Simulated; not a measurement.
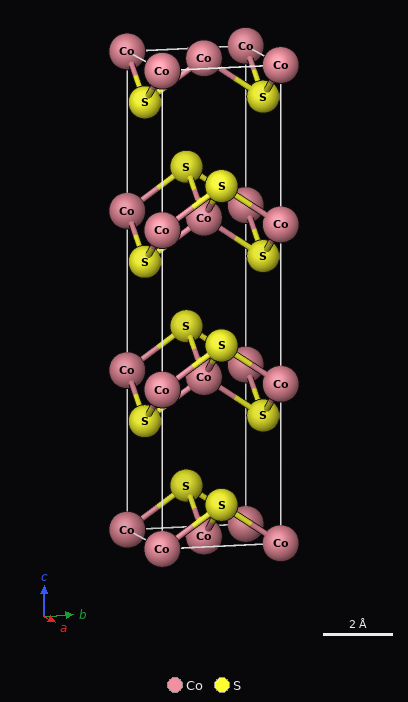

**Figure 1.** The input geometry (ball-and-stick view of the cell of the calculation, seen slightly off an axis). An atom can appear more than once, as a periodic image. Near neighbours in the periodic cell (some may lie outside the picture): Co has 4 S at 2.17 Å; S has 4 Co at 2.17 Å.

## Run report: CoS, single-point calculation (part 1 of 2)

CoS (P4/nmm, 12 atoms in the cell), computed with DFT PBE+D3(BJ), scalar-relativistic, plane waves, PAW, spin-polarised.

The structure derives from a Materials Project entry. It belongs to a series of runs on one base structure; here: the relaxed cell repeated 3 times. Figures and captions count atoms from 1; the log counts them from 0 in places.

The input:
```yaml
crystal:
  lattice:
    - [-3.5874799094, 0.0, 0.0]
    - [0.0, -3.5874799094, 0.0]
    - [0.0, 0.0, 14.0853552828]
  atoms:
    - { symbol: Co, position: [0.0, 0.0, 0.0], spin: 0.44 }
    - { symbol: Co, position: [0.0, 0.0, 0.3333333333], spin: 0.44 }
    - { symbol: Co, position: [0.0, 0.0, 0.6666666667], spin: 0.44 }
    - { symbol: Co, position: [0.5, 0.5, 0.0], spin: 0.44 }
    - { symbol: Co, position: [0.5, 0.5, 0.3333333333], spin: 0.44 }
    - { symbol: Co, position: [0.5, 0.5, 0.6666666667], spin: 0.44 }
    - { symbol: S, position: [0.5, 0.0, 0.2470464585] }
    - { symbol: S, position: [0.5, 0.0, 0.5803797918] }
    - { symbol: S, position: [0.5, 0.0, 0.9137131251] }
    - { symbol: S, position: [0.0, 0.5, 0.0862868749] }
    - { symbol: S, position: [0.0, 0.5, 0.4196202082] }
    - { symbol: S, position: [0.0, 0.5, 0.7529535415] }
basis:
  ecutwfc: 420
kpoints:
  mp_grid: { grid: [13, 13, 4] }
hamiltonian:
  xc: pbe
  dispersion: d3bj
scf:
  occupations: { method: gaussian, width: 0.15 }
output:
  forces: true
  stress: true
  eigenvalues: true
  populations: true
  write_density: true
  write_potential: true
  elf: true
  volumetric_format: npy
magnetization:
  spin_polarized: true
```

Machine: 2 threads of INTEL XEON PLATINUM @ 2.10GHz (Emerald Rapids), 24 GiB of memory available, shared host.

Launched with:
```bash
dft run input.yaml --threads 2 --pin off --max-ram 5120MiB --backend cpu --events-out ev --progress --plain --runs-dir out
```

The program's output:
```
Engine: dft, x86_64-unknown-linux-gnu
Pseudopotentials: kind: paw
Pseudopotential: Co, paw, valence charge 17, recommended cutoff 420 eV (normal), Co.paw
Pseudopotential: S, paw, valence charge 6, recommended cutoff 420 eV (normal), S.paw
Functional definition: PBE
  parameter kappa = 0.804
  parameter beta = 0.06672455060314922
  exchange = pbe_x(kappa = kappa, mu = beta*pi^2/3)
  correlation = pbe_c(beta = beta)
Crystal: 12 atoms, lattice volume = 181.279 Å³
Basis set: ecut = 420 eV, 3491 PW (Γ), exchange–correlation on 48×48×192 points (8 copies of the dense FFT grid, shifted against one another)
Bands: 85, of which v1, the nominal top of the filled ones, is band 69 counted from 1 (68 counted from 0)
Symmetry: 48 space group operations
Space group: P4/nmm (ITA 129), of the structure as read, at distance tolerance 5.7e-5 Å
Magnetic group: BNS 129.411 (UNI 1071), of the structure as read, at distance tolerance 5.7e-5 Å
k-points: 84 of 676
Non-local potential: Co, projectors of the file, l = 0: 3, l = 1: 2, l = 2: 3, l = 3: 1
Non-local potential: S, projectors of the file, l = 0: 2, l = 1: 2, l = 2: 2
PAW form: soft (Blöchl's): semilocal exchange-correlation on the pseudo side does not see the compensation charge
PAW one-centre angular grid: Co, 590 points (default); XC on 64 Gauss nodes
PAW one-centre angular grid: S, 110 points (default); XC on 64 Gauss nodes
Initial density: superposition of atomic densities (chi_scale 0.1, normalization cell)
Starting moments: Σ|m| = 2.64 μB on 6 of 12 sites
Initial wavefunctions: pseudopotential atomic-orbital guess
Functional: x = pbe(κ = 0.804, μ = 0.2195149727645171), c = pbe(β = 0.06672455060314922)
iter 1 solved again at ethr=2.77e-3 eV; its pass at ethr=3.10e-3 eV (dr2=3.82e0 eV) is discarded
SCF iter   1: F=—  HF=-36167.591328 eV  |F-HF|=—  |Δ(HF+E_count)|=         —  Δρ=2.83e-2 (↑2.83e-2 ↓2.32e-2)  dr2=3.89e0  dr2_m=1.39e-1  M=1.868 μB ∫|m|=1.914 μB  β_m=0.30  ethr=2.77e-3  ⟨swp⟩=1.8  Hψ=69346  notcnv=0
Mixer restart at iter 1: flushing history
preconditioner: auto → Kerker (q_TF=auto, 2.607 Å⁻¹)  [metal: Δε(μ)=0.003 eV  Ē_g=7.790 eV  σ=0.150 eV  W_gap=0.01  n_scr=58 (ndim 8)  ℏωp=26.2 eV  f_vac=0.000  D(μ)=13.71/eV (n_scr^D=148)]
spin=Collinear: Kerker preconditioning applied to the charge; magnetization (m = ρ↑ − ρ↓) channel mixes plain (no charge-response kernel on spin).
SCF iter   2: F=—  HF=-36169.604104 eV  |F-HF|=—  |Δ(HF+E_count)|=    2.01e0  Δρ=1.81e-2 (↑1.67e-2 ↓1.81e-2)  dr2=3.81e0  dr2_m=5.18e-2  M=2.333 μB ∫|m|=2.397 μB  β_m=0.38  ethr=2.77e-3  ⟨swp⟩=2.0  Hψ=16292  notcnv=0  defer=23
SCF iter   3: F=—  HF=-36173.938358 eV  |F-HF|=—  |Δ(HF+E_count)|=    4.33e0  Δρ=1.70e-2 (↑1.70e-2 ↓1.51e-2)  dr2=3.77e0  dr2_m=4.33e-2  M=2.423 μB ∫|m|=2.501 μB  β_m=0.40  ethr=2.76e-3  ⟨swp⟩=2.0  Hψ=16537  notcnv=0  defer=78
SCF iter   4: F=—  HF=-36177.667762 eV  |F-HF|=—  |Δ(HF+E_count)|=    3.73e0  Δρ=9.01e-3 (↑9.01e-3 ↓8.54e-3)  dr2=1.62e0  dr2_m=1.20e-2  M=2.438 μB ∫|m|=2.541 μB  β_m=0.56  ethr=2.73e-3  ⟨swp⟩=2.4  Hψ=20660  notcnv=0  defer=834
SCF iter   5: F=—  HF=-36178.074212 eV  |F-HF|=—  |Δ(HF+E_count)|=   4.06e-1  Δρ=1.24e-2 (↑1.24e-2 ↓9.64e-3)  dr2=5.23e-1  dr2_m=4.68e-3  M=2.406 μB ∫|m|=2.566 μB  β_m=0.82  ethr=1.17e-3  ⟨swp⟩=3.0  Hψ=23872  notcnv=0  defer=833
SCF iter   6: F=—  HF=-36178.257248 eV  |F-HF|=—  |Δ(HF+E_count)|=   1.83e-1  Δρ=4.41e-3 (↑4.41e-3 ↓1.59e-3)  dr2=2.69e-2  dr2_m=1.08e-2  M=2.427 μB ∫|m|=2.599 μB  β_m=0.74  ethr=3.79e-4  ⟨swp⟩=2.1  Hψ=22134  notcnv=0  defer=864
SCF iter   7: F=—  HF=-36178.269161 eV  |F-HF|=—  |Δ(HF+E_count)|=   1.19e-2  Δρ=2.67e-3 (↑2.67e-3 ↓1.24e-3)  dr2=7.12e-3  dr2_m=5.34e-3  M=2.406 μB ∫|m|=2.573 μB  β_m=0.87  ethr=1.95e-5  ⟨swp⟩=2.6  Hψ=24664  notcnv=0  defer=864
SCF iter   8: F=—  HF=-36178.273329 eV  |F-HF|=—  |Δ(HF+E_count)|=   4.17e-3  Δρ=8.34e-4 (↑2.02e-4 ↓8.34e-4)  dr2=1.18e-3  dr2_m=2.35e-4  M=2.386 μB ∫|m|=2.540 μB  β_m=0.93  ethr=5.16e-6  ⟨swp⟩=2.1  Hψ=23310  notcnv=0  defer=864
SCF iter   9: F=—  HF=-36178.273362 eV  |F-HF|=—  |Δ(HF+E_count)|=   3.28e-5  Δρ=9.12e-5 (↑6.27e-5 ↓9.12e-5)  dr2=9.39e-6  dr2_m=4.76e-6  M=2.373 μB ∫|m|=2.523 μB  β_m=0.97  ethr=8.52e-7  ⟨swp⟩=2.0  Hψ=20222  notcnv=0  defer=864
SCF iter  10: F=—  HF=-36178.273359 eV  |F-HF|=—  |Δ(HF+E_count)|=   3.39e-6  Δρ=6.09e-5 (↑6.09e-5 ↓3.50e-5)  dr2=1.30e-5  dr2_m=3.32e-7  M=2.375 μB ∫|m|=2.525 μB  β_m=0.98  ethr=6.80e-9  ⟨swp⟩=2.2  Hψ=23245  notcnv=0  defer=864
SCF iter  11: F=—  HF=-36178.273359 eV  |F-HF|=—  |Δ(HF+E_count)|=   3.37e-7  Δρ=6.95e-6 (↑4.27e-6 ↓6.95e-6)  dr2=2.47e-7  dr2_m=1.10e-8  M=2.375 μB ∫|m|=2.525 μB  β_m=0.99  ethr=6.80e-9  ⟨swp⟩=2.0  Hψ=20586  notcnv=0  defer=864
SCF iter  12: F=—  HF=-36178.273359 eV  |F-HF|=—  |Δ(HF+E_count)|=   1.30e-7  Δρ=5.63e-6 (↑5.63e-6 ↓4.49e-6)  dr2=2.08e-7  dr2_m=7.76e-10  M=2.375 μB ∫|m|=2.525 μB  β_m=1.00  ethr=1.79e-10  ⟨swp⟩=2.0  Hψ=21851  notcnv=0  defer=864
SCF iter  13: F=—  HF=-36178.273359 eV  |F-HF|=—  |Δ(HF+E_count)|=   1.24e-8  Δρ=2.33e-6 (↑2.33e-6 ↓1.90e-6)  dr2=3.05e-8  dr2_m=1.05e-10  M=2.375 μB ∫|m|=2.525 μB  β_m=1.00  ethr=1.51e-10  ⟨swp⟩=2.2  Hψ=17638  notcnv=0  defer=864
SCF iter  14: F=-36178.273359 eV  HF=-36178.273359 eV  |F-HF|=6.11e-10  |Δ(HF+E_count)|=  6.55e-10  Δρ=3.81e-7 (↑3.81e-7 ↓3.17e-7)  dr2=8.71e-10  dr2_m=2.42e-12  M=2.375 μB ∫|m|=2.525 μB  ethr=2.21e-11  ⟨swp⟩=13.3  Hψ=93929  notcnv=0
SCF 1 converged in 14 iterations: F = -36178.273359 eV  dr2 = 8.71e-10
  greatest PAW one-centre occupation: 1.001 electrons in one spin orbital (limit 2), on the Co atom at site 2 (counted from 0), in its partial waves of l = 1
```

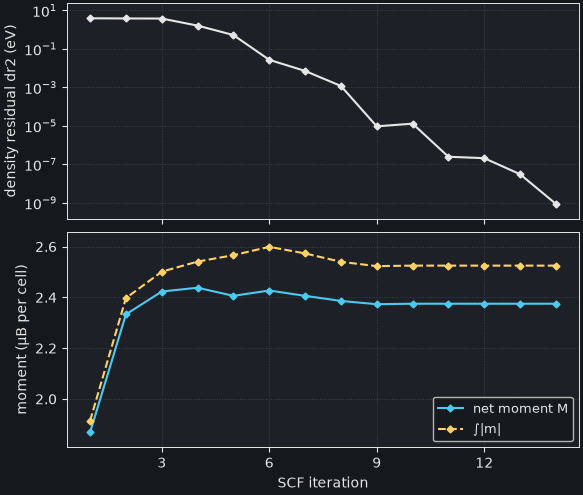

**Figure 2.** Convergence of the self-consistent field: density residual dr2 and magnetic moment against the SCF iteration. The residual falls almost steadily, with no more than small rises. The net moment goes from 1.9 to 2.4 μB per cell.

```
SCF converged after 14 iterations
Magnetization: 2.3749 μB (70.1875 up, 67.8125 down)
Absolute magnetization: 2.5249 μB (∫|ρ↑−ρ↓|, with the PAW one-centre terms)
Spin contamination: 0.0508 ħ² per cell (⟨S²⟩ above its minimum at these occupations)
Per-site moments (μB) at R_I (Å): [(0.37277201598518117, 0.8937700146878379), (0.37277201598518095, 0.893770014687838), (0.37277201598518106, 0.893770014687838), (0.37277201598518117, 0.8937700146878379), (0.37277201598518084, 0.893770014687838), (0.372772015985181, 0.893770014687838), (0.014880806029504387, 0.893770014687838), (0.014880806029504411, 0.893770014687838), (0.014880806029504383, 0.8937700146878385), (0.014880806029504251, 0.8937700146878379), (0.014880806029504262, 0.893770014687838), (0.014880806029504237, 0.893770014687838)]
Free energy (F): -36178.273359 eV
Harris-Foulkes:  -36178.273359 eV  (|F-HF|=6.11e-10)
Internal energy: -36178.169437 eV  (E = F + TS)
E sigma→0 (E₀):  -36178.221398 eV
Entropy (-TS):   -0.103922 eV (-8.660 meV/atom)
Fermi energy:    11.317356 eV
--- Per-component energies (eV) ---
  E_band       = -2134.818357
  E_kinetic    = 3383.718756
  E_local      = -27448.335241  (includes V_loc(G=0)·N_el)
  E_nonlocal   = 2916.628678
  E_hartree    = 11879.792838
  E_xc         = -1539.939122
  E_vxc        = -1760.815101  (∫ρ·V_xc dr)
  E_paw        = -12706.023264  (= ΣΔE_a)
  E_vpaw       = -2985.607662  (= ΣTr[D̂ρ^β])
  E_aug_tail   = 0.000596  (compensation charges beyond the density's cutoff)
  E_ewald      = -12659.832820
  E_disp       = -4.179857  (pairwise vdW)
  E_smearing   = -0.103922  (= −TS)
  E_closure    = 0.000000  (closes the sum)
  Σ components = -36178.273359   (vs F -36178.273359, Δ=0.00e0)
--- Forces (eV/Å), atoms counted from 1 ---
  atom   1  Co    -0.00000000    -0.00000000    -0.00000000
  atom   2  Co     0.00000000     0.00000000     0.00000000
  atom   3  Co    -0.00000000    -0.00000000     0.00000000
  atom   4  Co     0.00000000     0.00000000    -0.00000000
  atom   5  Co    -0.00000000    -0.00000000     0.00000000
  atom   6  Co     0.00000000     0.00000000     0.00000000
  atom   7  S      0.00000000     0.00000000    -0.02766838
  atom   8  S     -0.00000000    -0.00000000    -0.02766838
  atom   9  S     -0.00000000    -0.00000000    -0.02766838
  atom  10  S     -0.00000000    -0.00000000     0.02766838
  atom  11  S     -0.00000000     0.00000000     0.02766838
  atom  12  S     -0.00000000    -0.00000000     0.02766838
  max |Σ_I F_I| component: 9.02e-17 eV/Å
--- Stress (GPa, compression-positive) ---
       -0.155478       0.000000       0.000000
        0.000000      -0.155478      -0.000000
       -0.000000       0.000000       0.140427
  P = ⅓ Tr σ = -0.0568 GPa (-0.568 kbar)
--- Band table (eV; the first three rows and the last of 168) ---
  k-point 0 ↑: bands = ["-84.2852", "-84.2852", "-84.2852", "-84.2547", "-84.2547", "-84.2547", "-47.7638", "-47.7638", "-47.7637", "-47.7637", "-47.7637", "-47.7637", "-47.6287", "-47.6287", "-47.6287", "-47.6287", "-47.6287", "-47.6287", "-47.3844", "-47.3844", "-47.3844", "-47.3524", "-47.3524", "-47.3524", "-4.3662", "-4.0182", "-4.0182", "-2.9263", "-2.9263", "-2.4555", "4.4646", "4.6167", "4.6167", "5.8354", "5.8354", "5.8354", "5.8354", "5.9863", "5.9863", "6.0899", "6.0899", "6.2109", "6.5984", "6.5984", "6.9177", "6.9177", "6.9177", "6.9177", "7.1905", "7.1951", "7.1951", "9.4958", "9.6098", "9.6098", "10.0434", "10.0434", "10.1059", "10.1059", "10.1093", "10.1189", "10.4157", "10.4157", "10.5682", "10.5682", "10.5682", "10.5682", "10.7099", "10.7099", "10.7099", "11.7692", "11.7692", "11.7718", "12.6492", "12.6492", "12.6492", "12.6492", "13.1523", "13.1523", "14.8978", "15.8925", "16.2590", "16.2590", "16.3489", "16.4296", "16.4296"]
```

Time and hardware: the PBE+D3(BJ) single point behind this (12 atoms in its input) took 93 s (wall time) on 2 threads of Intel Xeon Platinum 8581C (Emerald Rapids). The machine was shared, and the program was a development build.
